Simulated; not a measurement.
# MnSi₁₅C₁₆ (charge −1): geometry relaxation (part 1 of 3)

- system: MnSi₁₅C₁₆ (defect cell, 32 atoms in the cell, total charge −1)
- method: DFT PBE, scalar-relativistic, plane waves, PAW, spin-polarised

The structure derives from a Materials Project entry. It belongs to a series of runs on one base structure; here: Mn on a Si site (d), charge -1, atoms relaxed at the host's cell. Figures and captions count atoms from 1; the log counts them from 0 in places.

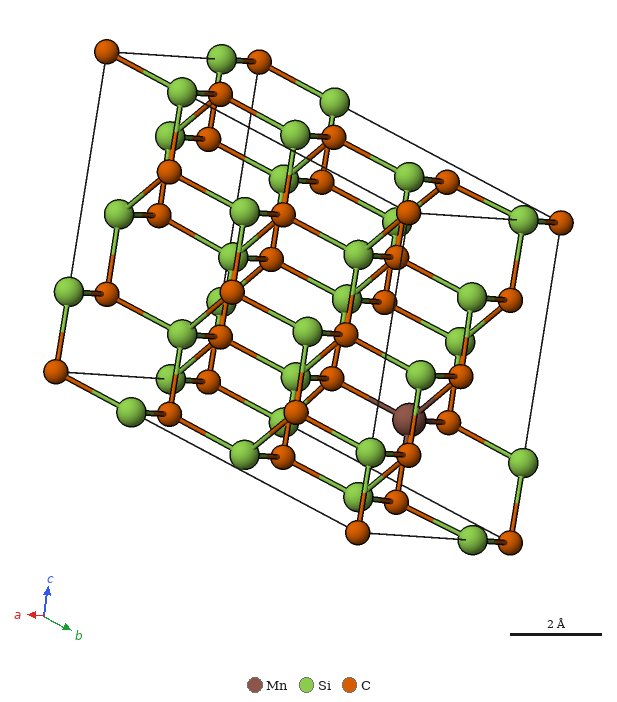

The structure as given in the input (ball-and-stick view of the cell of the calculation, seen at an oblique angle). Near neighbours in the crystal (not all of them lie inside the picture): Mn has 4 C at 1.95 Å; Si has 4 C at 1.89 to 1.90 Å; C has 1 Mn at 1.95 Å and 3 Si at 1.89 Å; C has 4 Si at 1.89 to 1.90 Å.

## Input
```yaml
crystal:
  lattice:
    - [-4.3797259407, -4.3797259407, 4.3797259407]
    - [4.3797259407, -4.3797259407, -4.3797259407]
    - [4.3797259407, 4.3797259407, 4.3797259407]
  atoms:
    - { symbol: Mn, position: [0.25, 0.75, 0.25], spin: 4.0 }
    - { symbol: Si, position: [0.0010274852, 0.75, 0.5015360652] }
    - { symbol: Si, position: [0.5015360652, 0.5010274852, 0.25] }
    - { symbol: Si, position: [0.25, 0.5010274852, 0.5015360652] }
    - { symbol: Si, position: [-0.0015360652, 0.4984639348, 0.74949142] }
    - { symbol: Si, position: [0.75, 0.75, 0.75] }
    - { symbol: Si, position: [0.5015360652, 0.75, 0.0010274852] }
    - { symbol: Si, position: [0.0010274852, 0.0015360652, 0.25] }
    - { symbol: Si, position: [0.75, 0.25, 0.25] }
    - { symbol: Si, position: [0.4989725148, 0.25050858, 0.4989725148] }
    - { symbol: Si, position: [0.25, 0.25, 0.75] }
    - { symbol: Si, position: [-0.0015360652, 0.24949142, -0.0015360652] }
    - { symbol: Si, position: [0.74949142, 0.4984639348, -0.0015360652] }
    - { symbol: Si, position: [0.75050858, -0.0010274852, 0.4989725148] }
    - { symbol: Si, position: [0.4989725148, -0.0010274852, 0.75050858] }
    - { symbol: Si, position: [0.25, 0.0015360652, 0.0010274852] }
    - { symbol: C, position: [0.25, 0.4930801097, 0.25] }
    - { symbol: C, position: [-0.0005248948, 0.4994751052, 0.4997159637] }
    - { symbol: C, position: [0.5005248948, 0.2502408585, 0.25] }
    - { symbol: C, position: [0.25, 0.2502408585, 0.5005248948] }
    - { symbol: C, position: [0.0002840363, 0.2497591415, 0.7497591415] }
    - { symbol: C, position: [0.7497591415, 0.5002840363, 0.7497591415] }
    - { symbol: C, position: [0.4997159637, 0.4994751052, -0.0005248948] }
    - { symbol: C, position: [0.9930801097, 0.75, 0.25] }
    - { symbol: C, position: [0.7502408585, 0.0005248948, 0.25] }
    - { symbol: C, position: [0.5069198903, 0.0069198903, 0.5069198903] }
    - { symbol: C, position: [0.25, 0.0005248948, 0.7502408585] }
    - { symbol: C, position: [-0.0005248948, -0.0002840363, -0.0005248948] }
    - { symbol: C, position: [0.7497591415, 0.2497591415, 0.0002840363] }
    - { symbol: C, position: [0.7502408585, 0.75, 0.5005248948] }
    - { symbol: C, position: [0.5005248948, 0.75, 0.7502408585] }
    - { symbol: C, position: [0.25, 0.75, -0.0069198903] }
  host:
    lattice:
      - [0.0, 2.1898629703, 2.1898629703]
      - [2.1898629703, 0.0, 2.1898629703]
      - [2.1898629703, 2.1898629703, 0.0]
    atoms:
      - { symbol: Si, position: [0.25, 0.25, 0.25] }
      - { symbol: C, position: [0.0, 0.0, 0.0] }
total_charge: -1
basis:
  ecutwfc: 420
  xc_grid: 2
kpoints:
  mp_grid: { grid: [2, 2, 2], shift: [0.0, 0.0, 0.0] }
hamiltonian:
  xc: pbe
scf:
  occupations: { method: gaussian, width: 0.01 }
output:
  forces: true
  stress: false
  eigenvalues: true
  populations: true
  charged_corrections:
    defect_position: [0.25, 0.75, 0.25]
    epsilon: [[10.3878, 0.0, 0.0], [0.0, 10.3878, 0.0], [0.0, 0.0, 10.3878]]
  write_density: true
  write_potential: true
  elf: true
  volumetric_format: npy
magnetization:
  spin_polarized: true
relax:
  adjacent_minimum: "off"
  f_tol: 0.025
  max_steps: 45
```

Run as:
```bash
dft run input.yaml --threads 4 --pin off --max-ram 8192MiB --backend cpu --events-out ev --progress --plain --runs-dir out
```

## The program's output
```
Engine: dft, aarch64-unknown-linux-gnu
Pseudopotentials: kind: paw
Pseudopotential: Mn, paw, valence charge 15, recommended cutoff 420 eV (normal), Mn.paw
Pseudopotential: Si, paw, valence charge 4, recommended cutoff 420 eV (normal), Si.paw
Pseudopotential: C, paw, valence charge 4, recommended cutoff 420 eV (normal), C.paw
Functional definition: PBE
  parameter kappa = 0.804
  parameter beta = 0.06672455060314922
  exchange = pbe_x(kappa = kappa, mu = beta*pi^2/3)
  correlation = pbe_c(beta = beta)
Crystal: 32 atoms, lattice volume = 336.048 Å³
Basis set: ecut = 420 eV, 6603 PW (Γ), exchange–correlation on 108×108×108 points (8 copies of the dense FFT grid, shifted against one another)
Bands: 104, of which v1, the nominal top of the filled ones, is band 70 counted from 1 (69 counted from 0)
Symmetry: 24 space group operations
Space group: I-43m (ITA 217), of the structure as read, at distance tolerance 7.0e-5 Å
Magnetic group: BNS 217.78 (UNI 1580), of the structure as read, at distance tolerance 7.0e-5 Å
k-points: 3 of 8
Non-local potential: Mn, projectors of the file, l = 0: 3, l = 1: 2, l = 2: 3, l = 3: 1
Non-local potential: Si, projectors of the file, l = 0: 2, l = 1: 2, l = 2: 2
Non-local potential: C, projectors of the file, l = 0: 2, l = 1: 2, l = 2: 1
PAW form: soft (Blöchl's): semilocal exchange-correlation on the pseudo side does not see the compensation charge
PAW one-centre angular grid: Mn, 590 points (default); XC on 64 Gauss nodes
PAW one-centre angular grid: Si, 110 points (default); XC on 64 Gauss nodes
PAW one-centre angular grid: C, 110 points (default); XC on 64 Gauss nodes
Initial density: superposition of atomic densities (chi_scale 0.1, normalization cell, long waves kept (reshape's long-wave potential 0.17 eV rms))
Starting moments: Σ|m| = 4 μB on 1 of 32 sites
Initial wavefunctions: pseudopotential atomic-orbital guess
Functional: x = pbe(κ = 0.804, μ = 0.2195149727645171), c = pbe(β = 0.06672455060314922)
SCF iter   1: F=—  HF=-17469.339516 eV  |F-HF|=—  |Δ(HF+E_count)|=         —  Δρ=7.28e-2 (↑7.18e-2 ↓7.28e-2)  dr2=8.96e1  dr2_m=6.92e-2  M=4.000 μB ∫|m|=4.125 μB  β_m=0.30  ethr=3.10e-3  ⟨swp⟩=6.0  Hψ=2662  notcnv=0  defer=74
Mixer restart at iter 1: flushing history
preconditioner: auto → Resta (q_TF=auto, 2.358 Å⁻¹)  ε∞=4.6  [insulator: Δε(μ)=0.015 eV  Ē_g=12.277 eV  σ=0.010 eV  W_gap=0.55  n_scr=78 (ndim 8)  ℏωp=23.3 eV  f_vac=0.000  D(μ)=22.01/eV (n_scr^D=224)  ε∞_Penn≈4.6]
spin=Collinear: Resta preconditioning applied to the charge; magnetization (m = ρ↑ − ρ↓) channel mixes plain (no charge-response kernel on spin).
SCF iter   2: F=—  HF=-17450.860215 eV  |F-HF|=—  |Δ(HF+E_count)|=    1.85e1  Δρ=4.13e-2 (↑3.98e-2 ↓4.13e-2)  dr2=2.81e1  dr2_m=6.75e-2  M=4.000 μB ∫|m|=4.174 μB  β_m=0.48  ethr=3.10e-3  ⟨swp⟩=3.0  Hψ=1180  notcnv=0  defer=165
SCF iter   3: F=—  HF=-17443.856571 eV  |F-HF|=—  |Δ(HF+E_count)|=    7.00e0  Δρ=1.46e-2 (↑1.46e-2 ↓1.21e-2)  dr2=9.70e-1  dr2_m=1.79e-1  M=3.750 μB ∫|m|=4.082 μB  β_m=0.70  ethr=3.10e-3  ⟨swp⟩=3.0  Hψ=1094  notcnv=0  defer=165
SCF iter   4: F=—  HF=-17443.970535 eV  |F-HF|=—  |Δ(HF+E_count)|=   1.14e-1  Δρ=1.01e-2 (↑1.01e-2 ↓7.86e-3)  dr2=1.19e0  dr2_m=8.32e-3  M=4.000 μB ∫|m|=4.214 μB  β_m=0.57  ethr=6.93e-4  ⟨swp⟩=2.5  Hψ=1194  notcnv=0  defer=165
SCF iter   5: F=—  HF=-17443.874575 eV  |F-HF|=—  |Δ(HF+E_count)|=   9.60e-2  Δρ=3.92e-3 (↑3.92e-3 ↓1.28e-3)  dr2=2.61e-2  dr2_m=1.72e-2  M=3.750 μB ∫|m|=4.035 μB  β_m=0.70  ethr=6.93e-4  ⟨swp⟩=3.0  Hψ=1103  notcnv=0  defer=165
SCF iter   6: F=—  HF=-17443.887640 eV  |F-HF|=—  |Δ(HF+E_count)|=         —  Δρ=2.00e-3 (↑2.00e-3 ↓1.15e-3)  dr2=7.64e-3  dr2_m=6.77e-3  M=3.750 μB ∫|m|=3.999 μB  β_m=0.70  ethr=1.87e-5  ⟨swp⟩=3.0  Hψ=1196  notcnv=0  defer=164
Mixer restart at iter 6: flushing history
SCF iter   7: F=—  HF=-17443.887669 eV  |F-HF|=—  |Δ(HF+E_count)|=   2.91e-5  Δρ=6.91e-4 (↑3.61e-4 ↓6.91e-4)  dr2=2.61e-3  dr2_m=2.13e-4  M=3.750 μB ∫|m|=3.990 μB  β_m=0.69  ethr=5.46e-6  ⟨swp⟩=3.0  Hψ=1109  notcnv=0  defer=164
SCF iter   8: F=—  HF=-17443.887613 eV  |F-HF|=—  |Δ(HF+E_count)|=   5.56e-5  Δρ=8.90e-4 (↑8.90e-4 ↓1.05e-4)  dr2=2.63e-3  dr2_m=5.75e-4  M=3.750 μB ∫|m|=3.986 μB  β_m=0.60  ethr=1.86e-6  ⟨swp⟩=2.7  Hψ=1093  notcnv=0  defer=164
SCF iter   9: F=—  HF=-17443.887276 eV  |F-HF|=—  |Δ(HF+E_count)|=   3.37e-4  Δρ=1.05e-4 (↑3.71e-5 ↓1.05e-4)  dr2=3.11e-5  dr2_m=1.14e-5  M=3.750 μB ∫|m|=3.983 μB  β_m=0.58  ethr=1.86e-6  ⟨swp⟩=2.2  Hψ=1085  notcnv=0  defer=164
SCF iter  10: F=—  HF=-17443.887282 eV  |F-HF|=—  |Δ(HF+E_count)|=   6.07e-6  Δρ=2.84e-5 (↑2.27e-5 ↓2.84e-5)  dr2=6.55e-6  dr2_m=7.78e-7  M=3.750 μB ∫|m|=3.981 μB  β_m=0.79  ethr=2.22e-8  ⟨swp⟩=2.3  Hψ=946  notcnv=0  defer=164
SCF iter  11: F=-17443.887285 eV  HF=-17443.887285 eV  |F-HF|=2.82e-9  |Δ(HF+E_count)|=   3.07e-6  Δρ=2.14e-6 (↑2.07e-6 ↓2.14e-6)  dr2=3.55e-8  dr2_m=2.80e-9  M=3.750 μB ∫|m|=3.980 μB  ethr=4.68e-9  ⟨swp⟩=19.7  Hψ=5982  notcnv=0
SCF 1 converged in 11 iterations: F = -17443.887285 eV  dr2 = 3.55e-8
  greatest PAW one-centre occupation: 1.001 electrons in one spin orbital (limit 2), on the Mn atom at site 0 (counted from 0), in its partial waves of l = 1
relax step   1: F+E_penalty+E_count = -17443.88728542 eV  Δ(F+E_penalty+E_count) = +0.000e0 eV  max|allowed force component| = 4.048e-1 eV/Å  Δτ_max = 0.0000 Å  (11 SCF iters, dr2 threshold 1.56e-5 eV, accepted)
Initial density: handed on by an earlier stage of this run
Starting moments: Σ|m| = 4 μB on 1 of 32 sites; this step starts from the density that it was given
Initial wavefunctions: those handed on with the density
iter 1 solved again at ethr=7.52e-6 eV; its pass at ethr=3.10e-3 eV (dr2=1.05e-2 eV) is discarded
SCF iter   1: F=—  HF=-17443.939262 eV  |F-HF|=—  |Δ(HF+E_count)|=         —  Δρ=1.53e-3 (↑1.53e-3 ↓9.31e-4)  dr2=1.07e-2  dr2_m=2.26e-3  M=3.750 μB ∫|m|=3.985 μB  β_m=0.65  ethr=7.52e-6  ⟨swp⟩=1.8  Hψ=1580  notcnv=0  defer=164
preconditioner: auto → Resta (q_TF=auto, 2.358 Å⁻¹)  ε∞=5.1  [insulator: Δε(μ)=0.125 eV  Ē_g=11.437 eV  σ=0.010 eV  W_gap=0.67  n_scr=78 (ndim 8)  ℏωp=23.3 eV  f_vac=0.000  D(μ)=19.28/eV (n_scr^D=200)  ε∞_Penn≈5.1]
spin=Collinear: Resta preconditioning applied to the charge; magnetization (m = ρ↑ − ρ↓) channel mixes plain (no charge-response kernel on spin).
SCF iter   2: F=—  HF=-17443.935380 eV  |F-HF|=—  |Δ(HF+E_count)|=   3.88e-3  Δρ=4.32e-4 (↑3.64e-4 ↓4.32e-4)  dr2=2.65e-3  dr2_m=2.05e-5  M=3.750 μB ∫|m|=3.985 μB  β_m=0.49  ethr=7.52e-6  ⟨swp⟩=2.3  Hψ=1092  notcnv=0  defer=164
SCF iter   3: F=—  HF=-17443.936053 eV  |F-HF|=—  |Δ(HF+E_count)|=   6.73e-4  Δρ=2.81e-4 (↑2.55e-4 ↓2.81e-4)  dr2=4.93e-4  dr2_m=1.61e-4  M=3.750 μB ∫|m|=3.987 μB  β_m=0.59  ethr=1.89e-6  ⟨swp⟩=2.3  Hψ=1088  notcnv=0  defer=164
SCF iter   4: F=—  HF=-17443.936514 eV  |F-HF|=—  |Δ(HF+E_count)|=   4.61e-4  Δρ=1.61e-4 (↑4.98e-5 ↓1.61e-4)  dr2=1.58e-4  dr2_m=2.18e-5  M=3.750 μB ∫|m|=3.988 μB  β_m=0.79  ethr=3.52e-7  ⟨swp⟩=2.0  Hψ=919  notcnv=0  defer=164
SCF iter   5: F=—  HF=-17443.936644 eV  |F-HF|=—  |Δ(HF+E_count)|=   1.30e-4  Δρ=8.34e-5 (↑8.34e-5 ↓3.54e-5)  dr2=2.70e-5  dr2_m=5.23e-6  M=3.750 μB ∫|m|=3.990 μB  β_m=0.76  ethr=1.13e-7  ⟨swp⟩=2.3  Hψ=1077  notcnv=0  defer=164
SCF iter   6: F=—  HF=-17443.936630 eV  |F-HF|=—  |Δ(HF+E_count)|=   1.40e-5  Δρ=3.62e-5 (↑3.62e-5 ↓1.60e-5)  dr2=6.67e-6  dr2_m=4.24e-7  M=3.750 μB ∫|m|=3.990 μB  β_m=0.88  ethr=1.93e-8  ⟨swp⟩=2.0  Hψ=835  notcnv=0  defer=164
SCF iter   7: F=-17443.936633 eV  HF=-17443.936638 eV  |F-HF|=5.40e-6  |Δ(HF+E_count)|=   8.50e-6  Δρ=1.90e-5 (↑1.90e-5 ↓1.73e-5)  dr2=5.66e-6  dr2_m=7.92e-9  M=3.750 μB ∫|m|=3.990 μB  ethr=4.76e-9  ⟨swp⟩=14.7  Hψ=5116  notcnv=0
SCF 2 converged in 7 iterations: F = -17443.936633 eV  dr2 = 5.66e-6
relax step   2: F+E_penalty+E_count = -17443.93663310 eV  Δ(F+E_penalty+E_count) = -4.935e-2 eV  max|allowed force component| = 2.308e-1 eV/Å  Δτ_max = 0.0141 Å  (7 SCF iters, dr2 threshold 1.02e-5 eV, accepted)
SCF iter   1: F=—  HF=-17443.968093 eV  |F-HF|=—  |Δ(HF+E_count)|=         —  Δρ=2.26e-3 (↑2.26e-3 ↓1.41e-3)  dr2=2.43e-2  dr2_m=4.93e-3  M=3.752 μB ∫|m|=4.002 μB  β_m=0.65  ethr=1.85e-4  ⟨swp⟩=3.0  Hψ=1086  notcnv=0  defer=164
preconditioner: auto → Resta (q_TF=auto, 2.358 Å⁻¹)  ε∞=5.1  [insulator: Δε(μ)=0.208 eV  Ē_g=11.439 eV  σ=0.010 eV  W_gap=0.67  n_scr=78 (ndim 8)  ℏωp=23.3 eV  f_vac=0.000  D(μ)=19.74/eV (n_scr^D=200)  ε∞_Penn≈5.1]
spin=Collinear: Resta preconditioning applied to the charge; magnetization (m = ρ↑ − ρ↓) channel mixes plain (no charge-response kernel on spin).
SCF iter   2: F=—  HF=-17443.959282 eV  |F-HF|=—  |Δ(HF+E_count)|=   8.81e-3  Δρ=5.99e-4 (↑5.55e-4 ↓5.99e-4)  dr2=5.33e-3  dr2_m=3.15e-5  M=3.750 μB ∫|m|=3.998 μB  β_m=0.49  ethr=1.73e-5  ⟨swp⟩=2.5  Hψ=1191  notcnv=0  defer=164
SCF iter   3: F=—  HF=-17443.960587 eV  |F-HF|=—  |Δ(HF+E_count)|=   1.31e-3  Δρ=4.26e-4 (↑3.67e-4 ↓4.26e-4)  dr2=1.10e-3  dr2_m=3.43e-4  M=3.750 μB ∫|m|=4.002 μB  β_m=0.60  ethr=3.81e-6  ⟨swp⟩=2.3  Hψ=1091  notcnv=0  defer=164
SCF iter   4: F=—  HF=-17443.961517 eV  |F-HF|=—  |Δ(HF+E_count)|=   9.30e-4  Δρ=2.34e-4 (↑8.15e-5 ↓2.34e-4)  dr2=3.13e-4  dr2_m=5.20e-5  M=3.750 μB ∫|m|=4.004 μB  β_m=0.80  ethr=7.87e-7  ⟨swp⟩=2.0  Hψ=936  notcnv=0  defer=164
SCF iter   5: F=—  HF=-17443.961762 eV  |F-HF|=—  |Δ(HF+E_count)|=   2.46e-4  Δρ=1.30e-4 (↑1.30e-4 ↓5.21e-5)  dr2=6.08e-5  dr2_m=1.31e-5  M=3.750 μB ∫|m|=4.007 μB  β_m=0.75  ethr=2.23e-7  ⟨swp⟩=2.3  Hψ=1085  notcnv=0  defer=164
SCF iter   6: F=—  HF=-17443.961735 eV  |F-HF|=—  |Δ(HF+E_count)|=   2.70e-5  Δρ=4.90e-5 (↑4.90e-5 ↓1.74e-5)  dr2=8.83e-6  dr2_m=1.15e-6  M=3.750 μB ∫|m|=4.008 μB  β_m=0.88  ethr=4.34e-8  ⟨swp⟩=2.0  Hψ=1055  notcnv=0  defer=164
SCF iter   7: F=—  HF=-17443.961746 eV  |F-HF|=—  |Δ(HF+E_count)|=   1.06e-5  Δρ=1.12e-5 (↑1.12e-5 ↓3.87e-6)  dr2=7.85e-7  dr2_m=4.42e-8  M=3.750 μB ∫|m|=4.007 μB  β_m=0.94  ethr=6.31e-9  ⟨swp⟩=2.0  Hψ=1051  notcnv=0  defer=164
SCF iter   8: F=-17443.961746 eV  HF=-17443.961746 eV  |F-HF|=3.93e-8  |Δ(HF+E_count)|=   3.10e-7  Δρ=2.02e-6 (↑2.02e-6 ↓1.16e-6)  dr2=4.23e-8  dr2_m=7.79e-10  M=3.750 μB ∫|m|=4.007 μB  ethr=5.60e-10  ⟨swp⟩=14.3  Hψ=5076  notcnv=0
SCF 3 converged in 8 iterations: F = -17443.961746 eV  dr2 = 4.23e-8
relax step   3: F+E_penalty+E_count = -17443.96174606 eV  Δ(F+E_penalty+E_count) = -2.511e-2 eV  max|allowed force component| = 1.127e-2 eV/Å  Δτ_max = 0.0206 Å  (8 SCF iters, dr2 threshold 3.33e-6 eV, accepted)
iter 1 solved again at ethr=2.03e-12 eV; its pass at ethr=3.10e-3 eV (dr2=2.84e-9 eV) is discarded
SCF iter   1: F=—  HF=-17443.961746 eV  |F-HF|=—  |Δ(HF+E_count)|=         —  Δρ=1.02e-6 (↑1.02e-6 ↓6.34e-7)  dr2=2.87e-9  dr2_m=1.56e-9  M=3.750 μB ∫|m|=4.007 μB  β_m=0.65  ethr=2.03e-12  ⟨swp⟩=2.2  Hψ=1826  notcnv=0
preconditioner: auto → Resta (q_TF=auto, 2.358 Å⁻¹)  ε∞=5.1  [insulator: Δε(μ)=0.201 eV  Ē_g=11.439 eV  σ=0.010 eV  W_gap=0.67  n_scr=78 (ndim 8)  ℏωp=23.3 eV  f_vac=0.000  D(μ)=19.29/eV (n_scr^D=200)  ε∞_Penn≈5.1]
spin=Collinear: Resta preconditioning applied to the charge; magnetization (m = ρ↑ − ρ↓) channel mixes plain (no charge-response kernel on spin).
SCF iter   2: F=-17443.961746 eV  HF=-17443.961746 eV  |F-HF|=2.26e-9  |Δ(HF+E_count)|=   2.12e-9  Δρ=4.59e-7 (↑4.59e-7 ↓3.82e-7)  dr2=3.20e-9  dr2_m=7.77e-11  M=3.750 μB ∫|m|=4.007 μB  ethr=2.03e-12  ⟨swp⟩=4.5  Hψ=2884  notcnv=0
SCF 4 converged in 2 iterations: F = -17443.961746 eV  dr2 = 3.20e-9
relax step   4: F+E_penalty+E_count = -17443.96174609 eV  Δ(F+E_penalty+E_count) = -3.439e-8 eV  max|allowed force component| = 1.129e-2 eV/Å  Δτ_max = 0.0000 Å  (2 SCF iters, accepted)
```

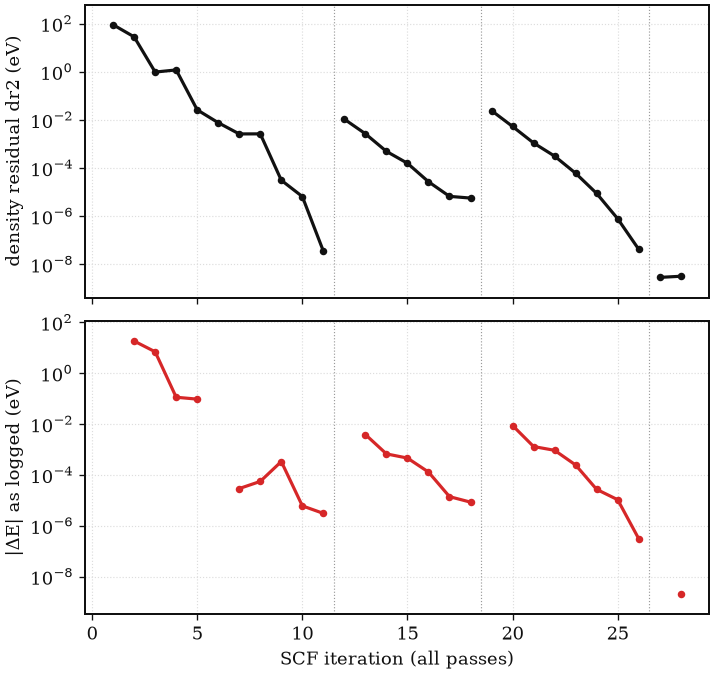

Convergence of the self-consistent field: density residual dr2 and size of the energy change against the SCF iteration. The dotted lines part the SCF passes of the relaxation: geometry steps, rejected trials and re-solves on a re-selected basis. The passes take 11, 7, 8 and 2 iterations.

Cost: a run of the PBE relaxation behind this (32 atoms in its input) took 40 s of wall time on 4 threads of Arm Neoverse N1, with a peak memory of 1.1 GiB. The machine was shared, and the program was a development build.
